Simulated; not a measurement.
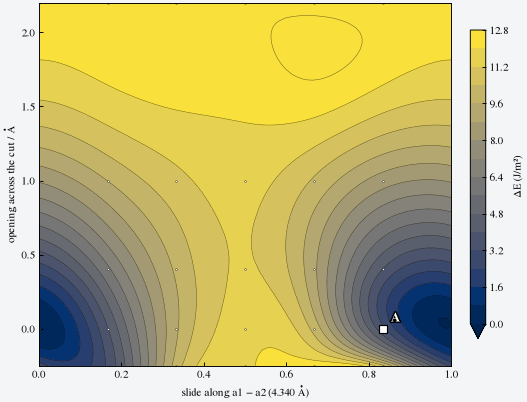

C (R-3m, No. 166; 10 atoms in the cell). 
- Rigid slide and opening across a plane, one cut a cell; the plane is (0 1 2) of the conventional cell.
- Coordinates scanned: (1) slide along a1 − a2 (4.340 Å); (2) opening across the cut.
- Nothing is relaxed (rigid halves).
- The grid has 6 × 5 points.
- Points are written as (first, second).
- Energies: J/m², counted from the lowest grid point.
- 8 points of the grid have a gap on the k-mesh.
- Level of theory: DFT PBEsol+D3(BJ), scalar-relativistic, plane waves, PAW. Settings: cutoff 520 eV, k-mesh 8×11×3 in the order of the run's cell vectors, gaussian smearing 0.05 eV, no spin polarisation.

In the figure: filled contours, dots at the grid points, the point A. Between grid points the surface is interpolated.

> Which way does the force act at A, and how strong is it?

A, at (0.833, 0.00 Å), is not a stationary point. The computed force is 35 J/m² for each unit of the axis towards larger values of slide along a1 − a2 (4.340 Å) and 10 J/m² for each Å towards larger values of opening across the cut.

PAW datasets: the set soft_1.

Timing: the run behind this (10 atoms in its input) took 19 min on 2 threads of Arm Neoverse N1. Command: `dft run input.yaml --threads 2 --pin off --max-ram 4096MiB --backend cpu --events-out ev --progress --plain --runs-dir out`. The host was shared, so the time is rough. The program was a development build.
